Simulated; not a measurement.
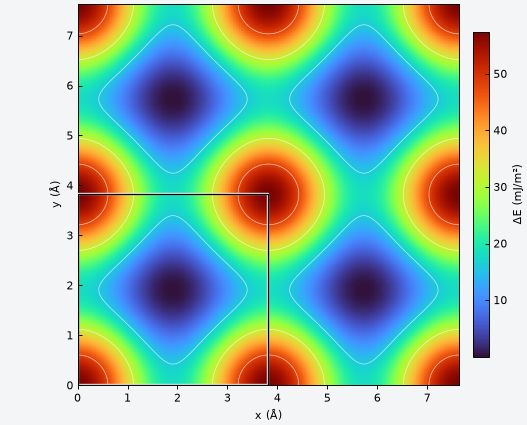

A bilayer of two SnO sheets (8 atoms in the cell). The upper layer of a bilayer is slid over the lower one; relaxed at each slide: nothing; the origin of the map has Sn5 above Sn4; the distance between the facing planes is held at 4.40 Å. Places are given modulo a cell vector. The map is drawn in real space over the plane of the slide. The grid has 8 × 8 points; 15 points were computed and 49 follow by symmetry. All energies are given in mJ/m² relative to the lowest grid point. At a held distance the lowest stacking need not be the one that binds best once the distance relaxes. Theory: DFT PBE+D3(BJ), scalar-relativistic, plane waves, PAW. Settings: cutoff 420 eV, k-mesh 7×7×1, gaussian smearing 0.05 eV, no spin polarisation.

Drawn: a smooth colour map with a few white contour lines, the outline of one cell of the 2 × 2 shown. Between grid points the surface is interpolated.

The lowest grid point is at (4/8, 4/8) of the cell vectors. No other kind of well shows on this grid. The highest grid point, (0/8, 0/8) of the cell vectors, lies 57.4 mJ/m² above the lowest. On the interpolated surface the easiest way out of the lowest well to its copy in the next cell or period passes a barrier of about 18 mJ/m². Facing atoms of the upper layer at the lowest point: Sn above Sn of a deeper plane, the O behind them above O; at the highest: Sn above Sn, the O behind them above O.

The scan is repeated with another setting: the distance between the facing planes is held at 3.85 Å; all else is set up alike.

> How does the landscape change?

The lowest place stays at (4/8, 4/8) of the cell vectors. The span from the lowest to the highest grid point grows from 57.4 to 222.1 mJ/m². The easiest pass out of the lowest well goes from about 18 to about 63 mJ/m² on the interpolated surfaces. Closer layers feel more of the short-range repulsion between facing atoms, which depends on the stacking. In the new map: facing atoms of the upper layer at the lowest point: Sn above Sn of a deeper plane, the O behind them above O; at the highest: Sn above Sn, the O behind them above O.

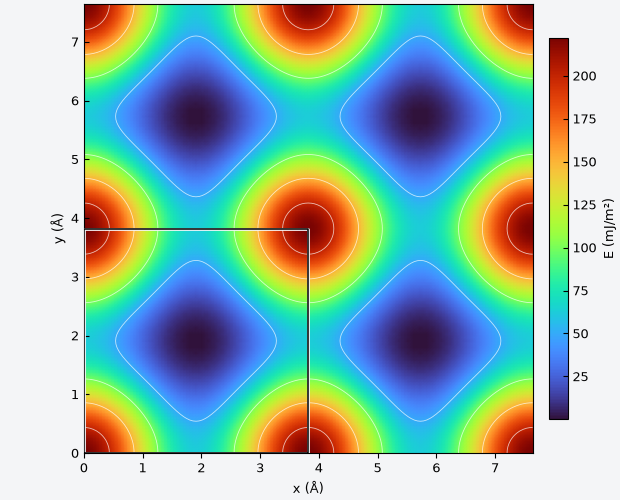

The map after the change, on a colour scale of its own. Drawn: a smooth colour map with a few white contour lines, the outline of one cell of the 2 × 2 shown. Between grid points the surface is interpolated.

PAW datasets: the set soft_1.

Of two timed runs behind this (inputs of 8 atoms), the shorter took 3.3 min of wall time and the longer 5 min, on 2 threads of Arm Neoverse V1 or Intel Xeon Platinum 8259CL (Skylake/Cascade Lake). Launch command: `dft run input.yaml --threads 2 --pin off --max-ram 6144MiB --backend cpu --events-out ev --progress --plain --runs-dir out`. The hosts were shared with other jobs. The program was a development build.
